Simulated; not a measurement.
Start from this file.

```xyz
8
Lattice="5.1551 0.0000 0.0000 0.0000 5.1551 0.0000 0.0000 0.0000 5.1551" Properties=species:S:1:pos:R:3 pbc="T T T"
Hf    0.0000    0.0000    0.0000
N     1.2888    1.2888    1.2888
Hf    0.0000    2.5776    2.5776
N     1.2888    3.8663    3.8663
Hf    2.5776    0.0000    2.5776
N     3.8663    1.2888    3.8663
Hf    2.5776    2.5776    0.0000
N     3.8663    3.8663    1.2888
```

> Work out the structure from the coordinates.

The structure is one of HfN. It is face-centred cubic, space group F-43m (No. 216). Type of structure: zinc blende (sphalerite type). Content of the cell: 4 Hf, 4 N (Z = 4). The coordination shell of Hf holds four N in a tetrahedral arrangement at 2.23 Å. The neighbours of N are four Hf in a tetrahedral arrangement at 2.23 Å. Some metal-metal contacts may not be counted. The bonds build a three-dimensional framework.

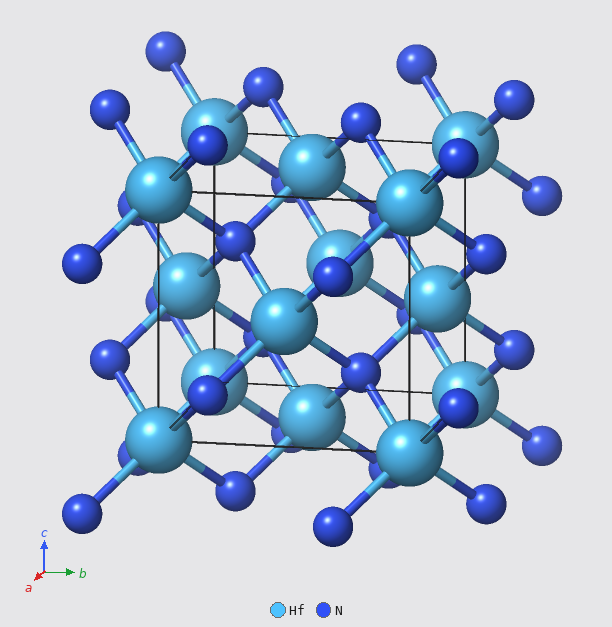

An orthographic ball-and-stick view of the structure, slightly off an axis. The parallelepiped is the conventional unit cell. Bonded atoms from the next cells complete the picture.

Provenance: a structure listed in the Materials Project. The cell was then strained or its atoms displaced on purpose. A calculation with the program used it as input.

At this level of theory the cell isn't at rest (stretched, at -23 GPa), so its distances can differ from those at equilibrium, the more so the softer the solid.

Run time: the r2SCAN single point behind this (2 atoms in its input) took 65 s of wall time on one thread of AMD EPYC (Zen 3), with a peak memory of 0.52 GiB. Command: `dft run input.yaml --threads 1 --pin off --max-ram 2560MiB --backend cpu --events-out ev --progress --plain --runs-dir out`. The host was shared, so the time is rough. The program was a development build.
